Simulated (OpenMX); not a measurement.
# SrVO3: 7 runs along one coordinate

System: SrVO3 (Pm-3m, 5 atoms in the cell).
Method: Kohn-Sham DFT of a periodic cell, PBE, OpenMX 2013 PBE set, spin-polarised (OpenMX 3.8.5).

The 7 runs differ only in the geometry, by an even scaling of the cell at fixed fractional positions. The structure derives from an entry of the Crystallography Open Database.

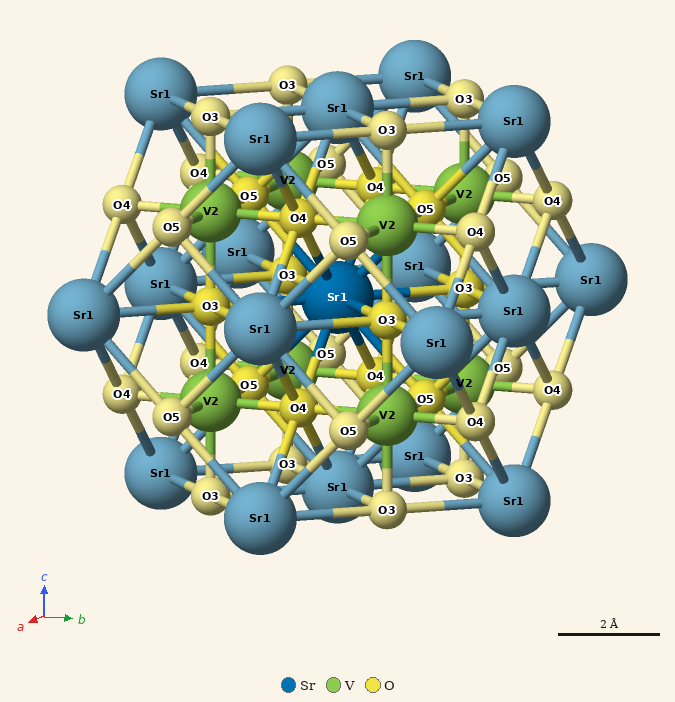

Figure 1. The structure of run 4 (ball-and-stick view of the cell of the calculation, seen slightly off an axis; neighbours outside the cell are drawn fainter; atoms are numbered from 1 in the order of the input). An atom can appear more than once, as a periodic image.

### Input of run 4
```
System.CurrrentDirectory             ./
System.Name                          SrVO3
DATA.PATH                            ./DFT_DATA13
level.of.stdout                      1
level.of.fileout                     0
Species.Number                       3
<Definition.of.Atomic.Species
  Sr  Sr10.0-s2p2d1          Sr_PBE13
  V   V6.0-s2p2d1            V_PBE13
  O   O6.0-s2p2              O_PBE13
Definition.of.Atomic.Species>

Atoms.Number                         5
Atoms.SpeciesAndCoordinates.Unit     FRAC
<Atoms.SpeciesAndCoordinates
    1  Sr    0.5000000000    0.5000000000    0.5000000000   5.000  5.000
    2  V     0.0000000000    0.0000000000    0.0000000000   7.500  5.500
    3  O     0.0000000000    0.0000000000    0.5000000000   3.000  3.000
    4  O     0.0000000000    0.5000000000    0.0000000000   3.000  3.000
    5  O     0.5000000000    0.0000000000    0.0000000000   3.000  3.000
Atoms.SpeciesAndCoordinates>

Atoms.UnitVectors.Unit               Ang
<Atoms.UnitVectors
     3.8409000000    0.0000000000    0.0000000000
     0.0000000000    3.8409000000    0.0000000000
     0.0000000000    0.0000000000    3.8409000000
Atoms.UnitVectors>

scf.XcType                           GGA-PBE
scf.SpinPolarization                 on
scf.ElectronicTemperature            580.226
scf.energycutoff                     400.0
scf.maxIter                          160
scf.EigenvalueSolver                 band
scf.Kgrid                            7 7 7
scf.Mixing.Type                      rmm-diisk
scf.Init.Mixing.Weight               0.01
scf.Min.Mixing.Weight                0.001
scf.Max.Mixing.Weight                0.2
scf.Mixing.History                   40
scf.Mixing.StartPulay                15
scf.criterion                        1.0e-8
scf.stress.tensor                    on
MD.Type                              nomd
Band.dispersion                      on
Band.Nkpath                          6
<Band.kpath
    8   0.000000  0.000000  0.000000    0.000000  0.500000  0.000000  G X
    8   0.000000  0.500000  0.000000    0.500000  0.500000  0.000000  X M
   11   0.500000  0.500000  0.000000    0.000000  0.000000  0.000000  M G
   14   0.000000  0.000000  0.000000    0.500000  0.500000  0.500000  G R
   11   0.500000  0.500000  0.500000    0.000000  0.500000  0.000000  R X
    8   0.500000  0.500000  0.000000    0.500000  0.500000  0.500000  M R
Band.kpath>
```

Command:
```bash
openmx SrVO3.dat -nt 1 > SrVO3.std
```

Lattice vectors (Å) and fractional positions of run 4:
```
   3.840900    0.000000    0.000000
   0.000000    3.840900    0.000000
   0.000000    0.000000    3.840900
Sr  0.500000  0.500000  0.500000
V   0.000000  0.000000  0.000000
O   0.000000  0.000000  0.500000
O   0.000000  0.500000  0.000000
O   0.500000  0.000000  0.000000
```

Run 5 has the same physical settings and fractional positions; its lattice vectors (Å) are:
```
   3.866337    0.000000    0.000000
   0.000000    3.866337    0.000000
   0.000000    0.000000    3.866337
```

### Results, with one run withheld

```csv
run,volume per atom (Å³),"free energy per atom, from the lowest run given (meV)"
1,10.653,39.47
2,10.879,19.62
3,11.106,6.72
4,11.333,0.00
5,11.559,?
6,11.786,2.80
7,12.013,11.18
```

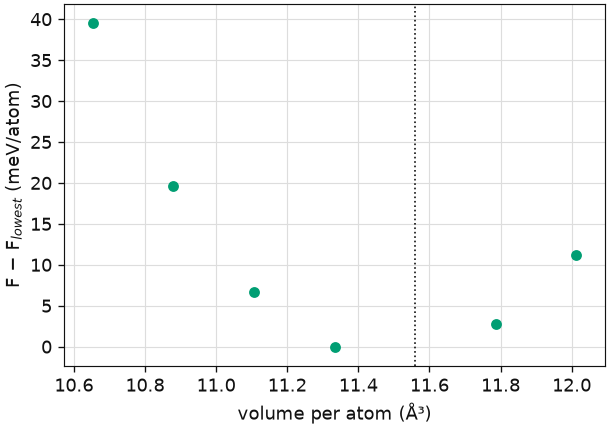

Figure 2. Free energy per atom of the runs given; the dotted line marks run 5.

What should run 5 give?

A cubic polynomial in V^(−2/3) (the Birch–Murnaghan form), fitted to the 6 runs given, misses them by at most 0.02 meV per atom. With x = V^(−2/3) − 0.19884 Å⁻², it reads F = 1.0854 + 1931 x + 3.9101e+05 x² + 5.9621e+05 x³ (meV per atom). At run 5 it gives −1.09 meV per atom, and the run itself gives −1.14. The fit has its minimum at 11.493 Å³ per atom, where V d²F/dV² gives 185 GPa: the bulk modulus at this level, since symmetry fixes the shape and the positions.

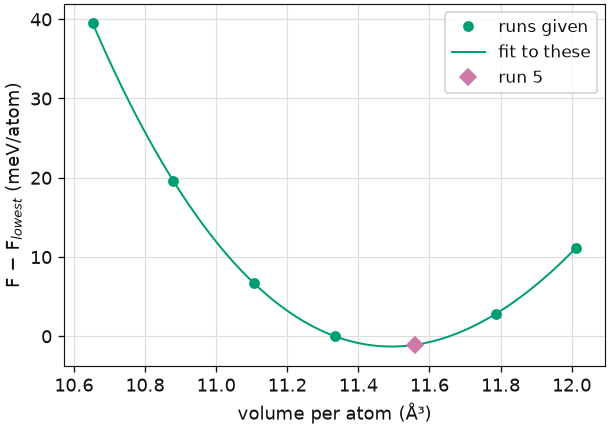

Figure 3. The fit and the withheld run.

### Some lines of the output (run 5)
```
[...]
  Cell_Volume =    390.027904510685 (Bohr^3)
        Total energy (Hartree) at MD = 1
   kloop=0
   kloop=1
   kloop=171
```

Notes: With a small basis of atomic orbitals these values can differ much from converged plane-wave results.

Wall times with 5 atoms in the input: PBE single point (6 runs), 6.2 to 7 min each; PBE band structure, 6.9 min. They ran on one thread of Arm Neoverse V1. Each time covers all that its run computed. The hosts were shared with other jobs, which can slow a run.
